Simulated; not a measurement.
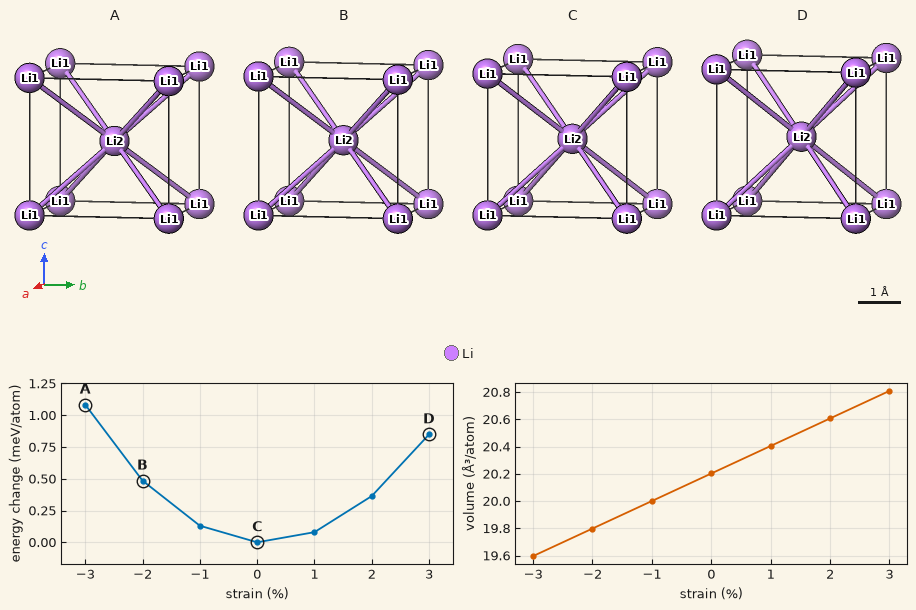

Members of a series of calculations on solid Li (set up in Im-3m), marked on the first curve. A ball-and-stick model of the cell of the calculation, seen slightly off an axis.

The calculation used an electronic-structure code, DFT PBEsol, scalar-relativistic, plane waves, PAW. (plane-wave cutoff 420 eV; k-point mesh 16 × 16 × 16; occupations gaussian; smearing width 0.1 eV; no spin polarisation)

Q: Which kind of strain is it, and how does the structure respond?

A: Strain along c alone, the other axes held, atoms relaxed. A (strain −3.0 %): energy change 1.1 meV/atom, volume 19.60 Å³ per atom. B (strain −2.0 %): energy change 0.5 meV/atom, volume 19.80 Å³ per atom. C (strain 0.0 %): energy change 0.0 meV/atom, volume 20.20 Å³ per atom. D (strain 3.0 %): energy change 0.8 meV/atom, volume 20.81 Å³ per atom. The rest compares A with D. The volume changes by +6.2 %, with a = b unchanged at 3.431 Å, c 3.329 → 3.534 Å (+6.2 %). Near-neighbour distances before and after: Li–Li 2.942 → 3.002 Å.

Run times: 7 of the runs behind this (PBEsol single point; inputs of 2 atoms) took 1.1 to 8.7 s of wall time each (median 6.1 s), on one thread of Arm Neoverse V1 or Intel Xeon 6975P-C (Granite Rapids). The hosts were shared with other jobs. The program was a development build.
